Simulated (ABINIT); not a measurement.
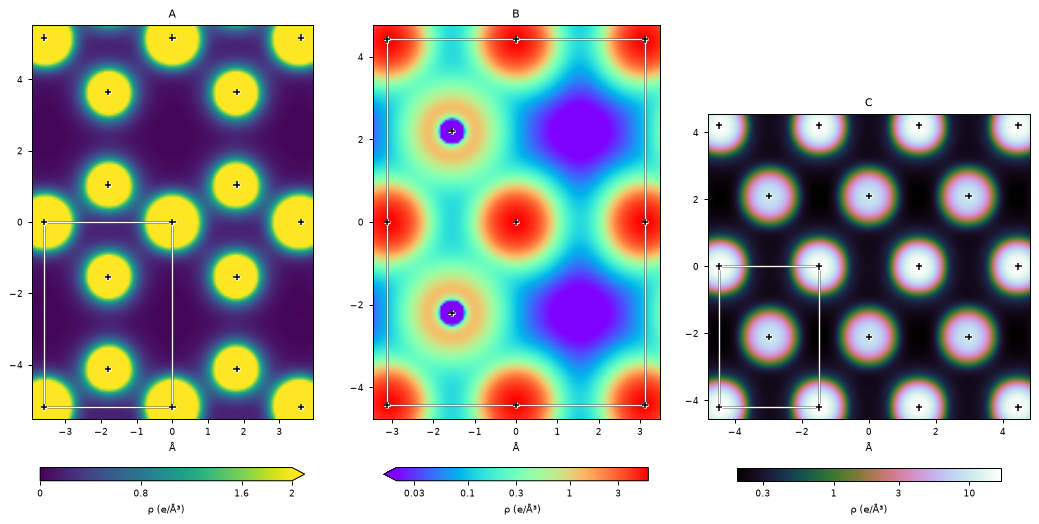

The valence charge density (pseudo) of 3 systems, each on a plane through atoms (crosses mark nuclei in the plane).

These are results of Kohn-Sham DFT of a periodic cell, PBE, JTH PAW PBE v2.0 in ABINIT 10.8.3, not measurements.

System 1: ZrO₂, the (010) plane of the conventional cell. Space group P4₂/nmc; computed pressure about 5 GPa in this cell.

```xyz
6
Lattice="3.5961 0.0000 0.0000 0.0000 3.5961 0.0000 0.0000 0.0000 5.1770" Properties=species:S:1:pos:R:3 pbc="T T T"
Zr    1.7980    1.7980    2.5885
Zr    0.0000    0.0000    0.0000
O     1.7980    0.0000    4.1261
O     1.7980    0.0000    1.5376
O     0.0000    1.7980    3.6394
O     0.0000    1.7980    1.0509
```

System 2: Ag₂S, the (011) plane of the conventional cell. Space group Fm-3m; a structure from a database of computed crystals, not necessarily the ambient phase.

System 3: TiFe, the (110) plane of the conventional cell. Space group Pm-3m; computed pressure about −7 GPa in this cell; spin-polarised.

```yaml
crystal:
  lattice:
    - [2.97600, 0.00000, 0.00000]
    - [0.00000, 2.97600, 0.00000]
    - [0.00000, 0.00000, 2.97600]
  atoms:
    - { symbol: Fe, position: [0.00000, 0.00000, 0.00000] }
    - { symbol: Ti, position: [0.50000, 0.50000, 0.50000] }
```

**Which map belongs to which system?**

Panel A is system 1, ZrO₂: the plane holds Zr and O. Zr–O (2.08 Å): ρ is about 0.71 e/Å³ halfway. Panel B is system 2, Ag₂S: the plane holds Ag and S. Ag–S (2.71 Å): ρ is about 0.28 e/Å³ halfway. Panel C is system 3, TiFe: the plane holds Fe and Ti. Ti–Fe (2.58 Å): ρ at the midpoint is about 0.3 e/Å³.

Run times: 3 timed runs behind this (PBE single point; inputs of 2 to 6 atoms) took 8.5 to 61 s of wall time each, on one thread of Arm Neoverse V2. Launch command: `abinit run.abi > log 2>&1`. The hosts were shared with other jobs, which can slow a run.
